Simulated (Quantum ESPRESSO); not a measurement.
Electronic-structure run of Ru (part 2 of 3)

Continued. System: Ru (P6₃/mmc, 2 atoms in the cell). Method: Kohn-Sham DFT of a periodic cell, PBEsol, spin-orbit coupling, PseudoDojo 0.4 FR PBEsol standard, no spin polarisation (Quantum ESPRESSO 7.5); cutoff 1142.88 eV, 11×11×6 k-mesh, fermi-dirac of 0.05 eV. The structure derives from an entry of the Crystallography Open Database.

Geometry of the input (Å; fractional positions):
```
2.7058  0.0000  0.0000
-1.3529  2.3433  0.0000
0.0000  0.0000  4.2819
Ru 0.6667  0.3333  0.7500
Ru 0.3333  0.6667  0.2500
```

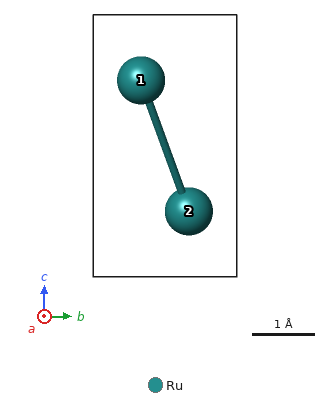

The input geometry (ball-and-stick view of the cell of the calculation, along the a axis; atoms are numbered from 1 in the order of the input). An atom can appear more than once, as a periodic image.

Log, continued:
```
   -49.4446 -49.4446 -49.2453 -49.2453 -21.7566 -21.7566 -21.2930 -21.2930
   -18.5794 -18.5794 -17.9974 -17.9974 -17.8252 -17.8252 -17.7639 -17.7639
    15.8089  15.8089  17.5520  17.5520  20.4791  20.4791  21.2060  21.2060
    21.4290  21.4290  21.5135  21.5135  21.8869  21.8869  21.9159  21.9159
    22.0672  22.0672  23.1131  23.1131  24.8906  24.8906  26.9054  26.9054
    33.8071  33.8071  39.0960  39.0960  41.5252  41.5252  42.2007  42.2007

          k = 0.0000 0.1050 0.1053 (  2385 PWs)   bands (ev):

   -49.4314 -49.4314 -49.2589 -49.2589 -21.7230 -21.7230 -21.3216 -21.3216
   -18.5322 -18.5322 -17.9847 -17.9847 -17.8650 -17.8650 -17.7956 -17.7956
    16.1042  16.1042  17.6621  17.6621  20.4699  20.4699  20.9792  20.9792
    21.0955  21.0955  21.1881  21.1881  21.7010  21.7010  22.4068  22.4068
    22.5008  22.5008  22.9328  22.9328  24.8670  24.8670  26.2032  26.2032
    35.1228  35.1228  38.6218  38.6218  41.3430  41.3430  42.4524  42.4524

          k = 0.0000 0.1050 0.2106 (  2400 PWs)   bands (ev):

   -49.3953 -49.3953 -49.2957 -49.2957 -21.6332 -21.6332 -21.4015 -21.4015
   -18.3995 -18.3995 -18.0119 -18.0119 -17.9451 -17.9451 -17.8442 -17.8442
    16.8886  16.8886  17.8818  17.8818  20.4320  20.4320  20.5821  20.5821
    20.6404  20.6404  20.9132  20.9132  21.3079  21.3079  21.9370  21.9370
    23.2893  23.2893  23.4471  23.4471  24.6513  24.6513  25.2114  25.2114
    37.7117  37.7117  38.2926  38.2926  40.2285  40.2285  43.0979  43.0982

          k = 0.0000 0.1050-0.3160 (  2402 PWs)   bands (ev):

   -49.3457 -49.3457 -49.3457 -49.3457 -21.5148 -21.5148 -21.5148 -21.5148
   -18.2096 -18.2096 -18.2096 -18.2096 -17.8966 -17.8966 -17.8966 -17.8966
    17.7228  17.7228  17.7228  17.7228  20.1853  20.1853  20.1853  20.1853
    20.9268  20.9268  20.9268  20.9268  21.1295  21.1295  21.1295  21.1295
    24.0937  24.0937  24.0937  24.0937  24.3500  24.3500  24.3500  24.3500
    38.5052  38.5052  38.5052  38.5052  41.5999  41.5999  41.5999  41.5999

          k = 0.0000 0.2099 0.0000 (  2383 PWs)   bands (ev):

   -49.4114 -49.4114 -49.2335 -49.2335 -21.7678 -21.7678 -21.3701 -21.3701
   -18.5782 -18.5782 -18.0919 -18.0919 -17.9638 -17.9638 -17.8040 -17.8040
    16.6196  16.6196  18.0472  18.0472  19.9743  19.9743  20.6782  20.6782
    21.1796  21.1796  21.5879  21.5879  21.9296  21.9296  22.1779  22.1779
    22.3856  22.3856  22.5727  22.5727  25.1200  25.1200  29.2001  29.2001
    33.6586  33.6586  39.4453  39.4453  41.6900  41.6900  42.2610  42.2610

          k = 0.0000 0.2099 0.1053 (  2390 PWs)   bands (ev):

   -49.3996 -49.3996 -49.2455 -49.2455 -21.7401 -21.7401 -21.3957 -21.3957
   -18.5380 -18.5380 -18.0776 -18.0776 -18.0008 -18.0008 -17.8276 -17.8276
    16.8552  16.8552  18.1884  18.1884  20.0262  20.0262  20.3861  20.3861
    20.9171  20.9171  21.3800  21.3800  21.9583  21.9583  22.2440  22.2440
    22.5532  22.5532  22.8664  22.8664  25.0351  25.0351  28.0408  28.0408
    35.1381  35.1381  39.3381  39.3381  41.2206  41.2206  41.6722  41.6723

          k = 0.0000 0.2099 0.2106 (  2398 PWs)   bands (ev):

   -49.3674 -49.3674 -49.2784 -49.2784 -21.6654 -21.6654 -21.4665 -21.4665
   -18.4271 -18.4271 -18.1218 -18.1218 -18.0214 -18.0214 -17.8860 -17.8860
    17.4904  17.4904  18.5138  18.5138  19.6967  19.6967  20.1643  20.1643
    20.4880  20.4880  21.3149  21.3149  21.6164  21.6164  21.9322  21.9322
    23.2437  23.2437  23.6871  23.6871  24.6950  24.6950  26.3071  26.3071
    37.6424  37.6424  39.2327  39.2327  40.7593  40.7593  41.5759  41.5759

          k = 0.0000 0.2099-0.3160 (  2406 PWs)   bands (ev):

   -49.3230 -49.3230 -49.3230 -49.3230 -21.5650 -21.5650 -21.5650 -21.5650
   -18.2739 -18.2739 -18.2739 -18.2739 -17.9574 -17.9574 -17.9574 -17.9574
    18.2860  18.2860  18.2860  18.2860  19.6393  19.6393  19.6393  19.6393
    20.9559  20.9559  20.9559  20.9559  21.5374  21.5374  21.5374  21.5374
    24.0500  24.0500  24.0500  24.0500  24.8527  24.8527  24.8527  24.8527
    39.1557  39.1557  39.1557  39.1557  41.2195  41.2195  41.2195  41.2195

          k = 0.0000 0.3149 0.0000 (  2389 PWs)   bands (ev):

   -49.3654 -49.3654 -49.2202 -49.2202 -21.7831 -21.7831 -21.4786 -21.4786
   -18.5719 -18.5719 -18.1987 -18.1987 -18.1455 -18.1455 -17.8612 -17.8612
    17.5374  17.5374  18.1635  18.1635  19.4512  19.4512  20.0545  20.0545
    21.0356  21.0356  21.2837  21.2837  21.9366  21.9366  22.9875  22.9875
    23.2396  23.2396  23.5211  23.5211  25.3251  25.3251  31.5229  31.5229
    33.4648  33.4648  37.0199  37.0199  40.0499  40.0499  40.2289  40.2289

          k = 0.0000 0.3149 0.1053 (  2380 PWs)   bands (ev):

   -49.3557 -49.3557 -49.2300 -49.2300 -21.7637 -21.7637 -21.4998 -21.4998
   -18.5461 -18.5461 -18.2000 -18.2000 -18.1534 -18.1534 -17.8771 -17.8771
    17.5610  17.5610  18.3261  18.3261  19.4995  19.4995  20.0011  20.0011
    20.8490  20.8490  21.2650  21.2650  22.1488  22.1488  23.0812  23.0812
    23.3279  23.3279  23.4207  23.4207  25.1817  25.1817  29.6678  29.6678
    35.2813  35.2813  37.3457  37.3457  40.1339  40.1339  40.6860  40.6860

          k = 0.0000 0.3149 0.2106 (  2390 PWs)   bands (ev):

   -49.3293 -49.3293 -49.2568 -49.2568 -21.7098 -21.7098 -21.5573 -21.5573
   -18.4758 -18.4758 -18.2749 -18.2749 -18.0963 -18.0963 -17.9280 -17.9280
    17.7441  17.7441  18.6312  18.6312  19.1471  19.1471  20.0126  20.0126
    20.8685  20.8685  21.5928  21.5928  21.9887  21.9887  22.7286  22.7286
    23.6128  23.6128  24.0880  24.0880  24.7714  24.7714  27.3716  27.3716
    37.1678  37.1678  38.5989  38.5989  39.7497  39.7497  41.5424  41.5424

          k = 0.0000 0.3149-0.3160 (  2390 PWs)   bands (ev):

   -49.2932 -49.2932 -49.2932 -49.2932 -21.6345 -21.6345 -21.6345 -21.6345
   -18.3782 -18.3782 -18.3782 -18.3782 -18.0090 -18.0090 -18.0090 -18.0090
    18.1862  18.1862  18.1862  18.1862  19.5417  19.5417  19.5417  19.5417
    21.4411  21.4411  21.4411  21.4411  22.1297  22.1297  22.1297  22.1297
    24.1849  24.1849  24.1849  24.1849  25.4555  25.4555  25.4555  25.4555
    38.6427  38.6427  38.6427  38.6427  40.2435  40.2435  40.2435  40.2435

          k = 0.0000 0.4199 0.0000 (  2385 PWs)   bands (ev):

   -49.3185 -49.3185 -49.2124 -49.2124 -21.7934 -21.7934 -21.5904 -21.5904
   -18.5586 -18.5586 -18.3200 -18.3200 -18.2715 -18.2715 -17.9225 -17.9225
    17.6562  17.6562  18.1478  18.1478  18.5557  18.5557  20.7400  20.7400
    20.8425  20.8425  21.6386  21.6386  21.6613  21.6613  24.1425  24.1425
    24.5156  24.5156  24.8739  24.8739  25.4630  25.4630  32.9119  32.9119
    33.6876  33.6876  34.4551  34.4551  38.0879  38.0879  38.7981  38.7981

          k = 0.0000 0.4199 0.1053 (  2386 PWs)   bands (ev):

   -49.3114 -49.3114 -49.2196 -49.2196 -21.7826 -21.7826 -21.6064 -21.6064
   -18.5534 -18.5534 -18.3567 -18.3567 -18.2249 -18.2249 -17.9310 -17.9310
    17.5814  17.5814  17.9504  17.9504  19.1857  19.1857  19.9606  19.9606
    20.9447  20.9447  21.5598  21.5598  22.6563  22.6563  24.1926  24.1926
    24.2567  24.2567  24.6969  24.6969  25.3060  25.3060  30.6402  30.6402
    34.6325  34.6325  35.7871  35.7871  38.6990  38.6990  38.8848  38.8848

          k = 0.0000 0.4199 0.2106 (  2385 PWs)   bands (ev):

   -49.2920 -49.2920 -49.2390 -49.2390 -21.7507 -21.7507 -21.6486 -21.6486
   -18.5309 -18.5309 -18.4205 -18.4205 -18.1348 -18.1348 -17.9663 -17.9663
    17.4788  17.4788  18.1245  18.1245  19.0411  19.0411  19.6589  19.6589
    21.5334  21.5334  21.8956  21.8956  23.3913  23.3913  23.5245  23.5245
    24.4055  24.4055  24.6664  24.6664  25.0156  25.0156  28.1739  28.1739
    35.3333  35.3333  37.0927  37.0927  38.8820  38.8820  40.3621  40.3622

          k = 0.0000 0.4199-0.3160 (  2398 PWs)   bands (ev):

   -49.2656 -49.2656 -49.2656 -49.2656 -21.7022 -21.7022 -21.7022 -21.7022
   -18.4845 -18.4845 -18.4845 -18.4845 -18.0383 -18.0383 -18.0383 -18.0383
    17.7638  17.7638  17.7638  17.7638  19.2655  19.2655  19.2655  19.2655
    22.4267  22.4267  22.4267  22.4267  22.8338  22.8338  22.8338  22.8338
    24.6854  24.6854  24.6854  24.6854  26.0916  26.0916  26.0916  26.0916
    36.3774  36.3774  36.3774  36.3774  40.2300  40.2300  40.2300  40.2300

          k = 0.0000 0.5249 0.0000 (  2361 PWs)   bands (ev):

   -49.2857 -49.2857 -49.2125 -49.2125 -21.7900 -21.7900 -21.6703 -21.6703
   -18.5293 -18.5293 -18.4479 -18.4479 -18.2982 -18.2982 -17.9653 -17.9653
    17.4203  17.4203  18.0907  18.0907  18.1590  18.1590  20.5526  20.5526
    21.4998  21.4998  21.6097  21.6097  22.0013  22.0013  24.9156  24.9156
    25.2826  25.2826  25.5409  25.5409  26.9668  26.9668  30.4361  30.4361
    34.4428  34.4428  35.2377  35.2377  36.7851  36.7851  38.0261  38.0261

          k = 0.0000 0.5249 0.1053 (  2372 PWs)   bands (ev):

   -49.2808 -49.2808 -49.2174 -49.2174 -21.7858 -21.7858 -21.6816 -21.6816
   -18.5412 -18.5412 -18.4762 -18.4762 -18.2442 -18.2442 -17.9689 -17.9689
    17.4340  17.4340  17.5829  17.5829  19.0140  19.0140  20.0107  20.0107
    20.7893  20.7893  21.9790  21.9790  23.2861  23.2861  24.7705  24.7705
    25.0678  25.0678  25.4151  25.4151  26.5719  26.5719  29.8382  29.8382
    34.0776  34.0776  35.3640  35.3640  37.4838  37.4838  38.2742  38.2742

          k = 0.0000 0.5249 0.2106 (  2379 PWs)   bands (ev):

   -49.2674 -49.2674 -49.2308 -49.2308 -21.7711 -21.7711 -21.7103 -21.7103
   -18.5561 -18.5561 -18.5188 -18.5188 -18.1436 -18.1436 -17.9917 -17.9917
    17.2446  17.2446  17.8054  17.8054  18.9607  18.9607  19.4149  19.4149
    21.4661  21.4661  22.4758  22.4758  23.7356  23.7356  25.0095  25.0095
    25.1139  25.1139  25.2809  25.2809  25.4905  25.4905  28.4291  28.4291
    34.0400  34.0400  34.9732  34.9732  39.1264  39.1265  39.2873  39.2874

          k = 0.0000 0.5249-0.3160 (  2378 PWs)   bands (ev):

   -49.2491 -49.2491 -49.2491 -49.2491 -21.7442 -21.7442 -21.7442 -21.7442
   -18.5493 -18.5493 -18.5493 -18.5493 -18.0508 -18.0508 -18.0508 -18.0508
    17.5075  17.5075  17.5075  17.5075  19.0442  19.0442  19.0442  19.0442
    22.5060  22.5060  22.5060  22.5060  23.8626  23.8626  23.8626  23.8626
    25.1983  25.1983  25.1983  25.1983  26.7882  26.7882  26.7882  26.7882
    34.4206  34.4206  34.4206  34.4206  40.2951  40.2951  40.2951  40.2951

          k = 0.0909 0.1575 0.0000 (  2393 PWs)   bands (ev):

   -49.4220 -49.4220 -49.2370 -49.2370 -21.7641 -21.7641 -21.3453 -21.3453
   -18.5785 -18.5785 -18.0642 -18.0642 -17.9179 -17.9179 -17.7934 -17.7934
    16.3739  16.3739  17.9412  17.9412  20.0265  20.0265  21.1030  21.1030
    21.2863  21.2863  21.5268  21.5268  21.7308  21.7308  21.9148  21.9148
    22.4314  22.4314  22.6087  22.6087  25.0257  25.0257  28.5881  28.5881
    33.7111  33.7111  39.6863  39.6863  41.8933  41.8933  42.0829  42.0829

          k = 0.0909 0.1575 0.1053 (  2392 PWs)   bands (ev):

   -49.4097 -49.4097 -49.2496 -49.2496 -21.7346 -21.7346 -21.3719 -21.3719
   -18.5359 -18.5359 -18.0503 -18.0503 -17.9570 -17.9570 -17.8187 -17.8187
    16.6362  16.6362  18.0737  18.0737  20.0767  20.0767  20.6083  20.6083
    21.0218  21.0218  21.3777  21.3777  21.8232  21.8232  22.0759  22.0759
    22.6557  22.6557  22.7754  22.7754  24.9697  24.9697  27.5684  27.5684
    35.1333  35.1333  39.3538  39.3538  41.6106  41.6106  41.9136  41.9136

          k = 0.0909 0.1575 0.2106 (  2399 PWs)   bands (ev):

   -49.3762 -49.3762 -49.2838 -49.2838 -21.6550 -21.6550 -21.4456 -21.4456
   -18.4174 -18.4174 -18.0848 -18.0848 -18.0001 -18.0001 -17.8752 -17.8752
    17.3433  17.3433  18.3695  18.3695  19.9107  19.9107  20.1831  20.1831
    20.5030  20.5030  21.2313  21.2313  21.5755  21.5755  21.7967  21.7967
    23.3123  23.3123  23.5539  23.5539  24.6866  24.6866  26.0140  26.0140
    37.6860  37.6860  39.0504  39.0504  40.7360  40.7360  42.1861  42.1861

          k = 0.0909 0.1575-0.3160 (  2400 PWs)   bands (ev):

   -49.3302 -49.3302 -49.3302 -49.3302 -21.5496 -21.5496 -21.5482 -21.5482
   -18.2614 -18.2614 -18.2410 -18.2410 -17.9511 -17.9511 -17.9319 -17.9319
    18.1844  18.1844  18.1857  18.1857  19.7237  19.7237  19.7273  19.7273
    20.8762  20.8762  20.9236  20.9236  21.3969  21.3969  21.4596  21.4596
    24.0615  24.0615  24.0622  24.0622  24.7028  24.7028  24.7131  24.7131
    39.0139  39.0139  39.0142  39.0142  41.6697  41.6697  41.6777  41.6777

          k = 0.0909 0.2624 0.0000 (  2391 PWs)   bands (ev):

   -49.3823 -49.3823 -49.2246 -49.2246 -21.7775 -21.7775 -21.4378 -21.4378
   -18.5723 -18.5723 -18.1691 -18.1691 -18.0707 -18.0707 -17.8478 -17.8478
    17.3141  17.3141  18.3688  18.3688  19.6283  19.6283  19.9283  19.9283
    21.0135  21.0135  21.2102  21.2102  22.1894  22.1894  22.4741  22.4741
    22.7356  22.7356  23.4346  23.4346  25.1891  25.1891  30.7521  30.7521
    33.5638  33.5638  38.4728  38.4728  39.9619  39.9619  40.9757  40.9757

          k = 0.0909 0.2624 0.1053 (  2392 PWs)   bands (ev):

   -49.3718 -49.3718 -49.2352 -49.2352 -21.7550 -21.7550 -21.4608 -21.4608
   -18.5406 -18.5406 -18.1564 -18.1564 -18.0993 -18.0993 -17.8653 -17.8653
    17.4623  17.4623  18.5246  18.5246  19.6102  19.6102  19.8607  19.8607
    20.7904  20.7904  21.3591  21.3591  21.8595  21.8595  22.5664  22.5664
    23.1225  23.1225  23.3652  23.3652  25.1014  25.1014  29.1909  29.1909
    35.2574  35.2574  38.6636  38.6636  40.1243  40.1243  40.9306  40.9306

          k = 0.0909 0.2624 0.2106 (  2384 PWs)   bands (ev):

   -49.3432 -49.3432 -49.2643 -49.2643 -21.6933 -21.6933 -21.5233 -21.5233
   -18.4553 -18.4553 -18.2126 -18.2126 -18.0800 -18.0800 -17.9172 -17.9172
    17.8703  17.8703  18.9629  18.9629  19.1551  19.1551  20.0321  20.0321
    20.4119  20.4119  21.3437  21.3437  21.6088  21.6088  22.4478  22.4478
    23.6170  23.6170  23.9006  23.9006  24.7912  24.7912  27.0683  27.0683
    37.6230  37.6230  39.2172  39.2172  40.4621  40.4621  40.8790  40.8791

          k = 0.0909 0.2624-0.3160 (  2390 PWs)   bands (ev):

   -49.3039 -49.3039 -49.3039 -49.3039 -21.6104 -21.6104 -21.6067 -21.6067
   -18.3598 -18.3598 -18.3093 -18.3093 -18.0223 -18.0223 -17.9754 -17.9754
    18.4626  18.4626  18.4659  18.4659  19.6072  19.6072  19.6235  19.6235
    20.7290  20.7290  20.7511  20.7511  21.9614  21.9614  22.0279  22.0279
    24.2052  24.2052  24.2136  24.2136  25.2658  25.2658  25.2786  25.2786
    39.2645  39.2645  39.2925  39.2925  40.7517  40.7517  40.7958  40.7958

          k = 0.0909 0.3674 0.0000 (  2383 PWs)   bands (ev):

   -49.3355 -49.3355 -49.2144 -49.2144 -21.7905 -21.7905 -21.5475 -21.5475
   -18.5575 -18.5575 -18.2753 -18.2753 -18.2294 -18.2294 -17.9153 -17.9153
    17.9995  17.9995  18.2681  18.2681  18.9096  18.9096  20.0530  20.0530
    20.7235  20.7235  21.4140  21.4140  21.8429  21.8429  23.3662  23.3662
    23.8868  23.8868  24.7841  24.7841  25.3245  25.3245  32.9577  32.9577
    33.4789  33.4789  35.4803  35.4803  38.0671  38.0671  39.5467  39.5468

          k = 0.0909 0.3674 0.1053 (  2384 PWs)   bands (ev):

   -49.3274 -49.3274 -49.2225 -49.2225 -21.7763 -21.7763 -21.5656 -21.5656
   -18.5457 -18.5457 -18.2927 -18.2927 -18.2102 -18.2102 -17.9244 -17.9244
    17.8566  17.8566  18.3751  18.3751  19.1832  19.1832  19.8336  19.8336
    20.8171  20.8171  21.3919  21.3919  22.0162  22.0162  23.3245  23.3245
    24.0996  24.0996  24.3998  24.3998  25.3622  25.3622  30.5346  30.5346
    35.4271  35.4271  36.1831  36.1831  38.5309  38.5309  39.6211  39.6211

          k = 0.0909 0.3674 0.2106 (  2391 PWs)   bands (ev):

   -49.3053 -49.3053 -49.2448 -49.2448 -21.7358 -21.7358 -21.6139 -21.6139
   -18.5108 -18.5108 -18.3542 -18.3542 -18.1386 -18.1386 -17.9602 -17.9602
    17.8103  17.8103  18.5794  18.5794  19.0093  19.0093  20.0031  20.0031
    20.9133  20.9133  21.5494  21.5494  22.1356  22.1356  23.1145  23.1145
    24.1766  24.1766  24.6239  24.6239  25.2473  25.2473  28.0502  28.0502
    36.4322  36.4322  38.2293  38.2293  38.9345  38.9345  39.9980  39.9980

          k = 0.0909 0.3674-0.3160 (  2400 PWs)   bands (ev):

   -49.2751 -49.2751 -49.2751 -49.2751 -21.6800 -21.6800 -21.6737 -21.6737
   -18.4751 -18.4751 -18.4036 -18.4036 -18.0730 -18.0730 -18.0075 -18.0075
    18.0975  18.0975  18.1055  18.1055  19.5408  19.5408  19.5551  19.5551
    21.4561  21.4561  21.4993  21.4993  22.3036  22.3036  22.3948  22.3948
    24.7685  24.7685  24.7706  24.7706  25.9730  25.9730  25.9918  25.9918
    37.6581  37.6581  37.6953  37.6953  40.1840  40.1840  40.2747  40.2747

          k = 0.0909 0.4724 0.0000 (  2380 PWs)   bands (ev):

   -49.2943 -49.2943 -49.2118 -49.2118 -21.7926 -21.7926 -21.6444 -21.6444
   -18.5341 -18.5341 -18.3951 -18.3951 -18.3043 -18.3043 -17.9762 -17.9762
    17.7498  17.7498  18.2558  18.2558  18.3513  18.3513  20.5448  20.5448
    20.9577  20.9577  21.5313  21.5313  21.8738  21.8738  24.4888  24.4888
    24.8236  24.8236  25.3927  25.3927  26.4490  26.4490  31.8984  31.8984
    34.3572  34.3572  34.9298  34.9298  36.4126  36.4126  38.5848  38.5848

          k = 0.0909 0.4724 0.1053 (  2372 PWs)   bands (ev):
```

The PBEsol band structure with spin-orbit coupling behind this (2 atoms in its input) needed 3.4 min on one thread of AMD EPYC 7B13 (Zen 3). The host was shared, so the time is rough.
